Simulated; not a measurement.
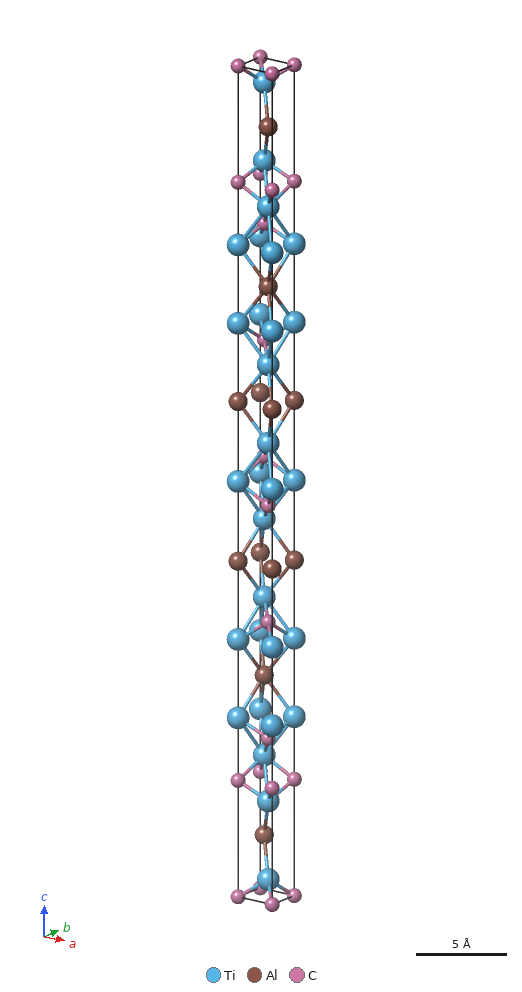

Structure drawing (ball-and-stick), viewed slightly off an axis. The edges of the conventional unit cell are marked.

Ti5Al2C3, space group R-3m (No. 166), a = 3.17 Å, b = 3.17 Å, c = 47.15 Å, α = 90.00°, β = 90.00°, γ = 120.00°.

Electronic-structure method: DFT PBE, scalar-relativistic, plane waves, PAW. Parameters: wavefunction cutoff 420 eV, k-points about 0.19 Å⁻¹ apart, Gaussian smearing of 0.15 eV, no spin polarisation.

Question: Is the electronic structure metallic or gapped?

Answer: No gap: in this calculation bands cross the Fermi level.

Question: Give the pressure and its sign.

Answer: The computed pressure is -4.4 GPa (stretched: it would shrink). The stress isn't hydrostatic: its largest component is 8.9 GPa in size.

The initial geometry was a structure listed in the Materials Project. The cell was then strained or its atoms displaced on purpose. It went into a calculation with the program.

At this level of theory the cell isn't at rest (stretched, at -4 GPa), so its distances can differ from those at equilibrium, the more so the softer the solid.

The PBE single point behind this (10 atoms in its input) needed 43 s of wall time on 2 threads of Intel Xeon at 2.7 GHz, with a peak memory of 1.1 GiB. Launch command: `dft run input.yaml --threads 2 --pin off --max-ram 5120MiB --backend cpu --events-out ev --progress --plain --runs-dir out`. The host was shared, and the program was a development build.
